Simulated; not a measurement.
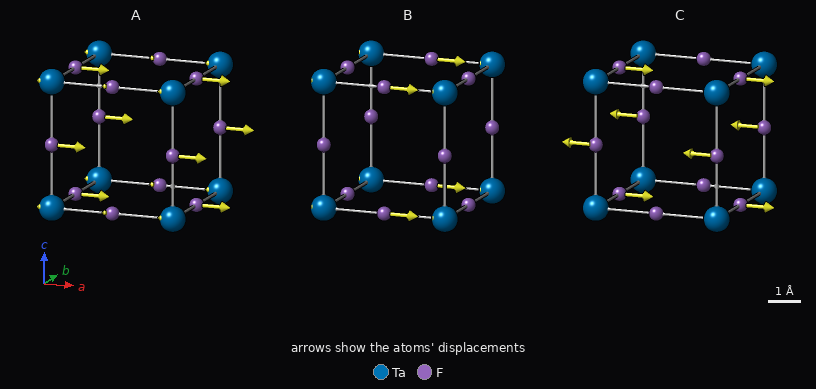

Three optical modes of a crystal of TaF3 at the zone centre, in no order (one member of each degenerate set). The yellow arrows are the displacements of the atoms (eigenvector over the root of the mass), of arbitrary overall length and sign. Style: ball-and-stick. Shown: the cell of the calculation, slightly off an axis.

The calculation used DFT PBEsol, scalar-relativistic, plane waves, PAW. Set-up: plane-wave cutoff 420 eV; k-point mesh 10 × 10 × 10; occupations fermi dirac; smearing width 0.15 eV; no spin polarisation.

The frequencies depend somewhat on the k-mesh and the smearing.

**Order them from the lowest to the highest frequency (imaginary ones first).**

C (224 cm⁻¹), A (256 cm⁻¹), B (541 cm⁻¹). C, T₂u: The Ta atoms stay at rest; all motion is along a; atoms of one kind move against one another, with no net shift of their sublattice; the F–Ta bond lengths don't change to first order, so for these it is a bending, tilting or sliding motion. A, T₁u: All motion is along a; the F–Ta bond lengths don't change to first order, so for these it is a bending, tilting or sliding motion; the kinetic energy is shared as F 85 %, Ta 15 %. B, T₁u: All motion is along a; of the bonds it mainly stretches F–Ta, some lengthening while others shorten; the kinetic energy is shared as F 91 %, Ta 9 %. The crystal is metallic in this run.

A run of the PBEsol phonon calculation behind this took 2.2 min of wall time on one thread of Arm Neoverse V1, with a peak memory of 1.1 GiB. Launch command: `dft run input.yaml --threads 1 --pin off --max-ram 3072MiB --backend cpu --events-out ev --progress --plain --runs-dir out`. The host was shared with other jobs. The program was a development build.
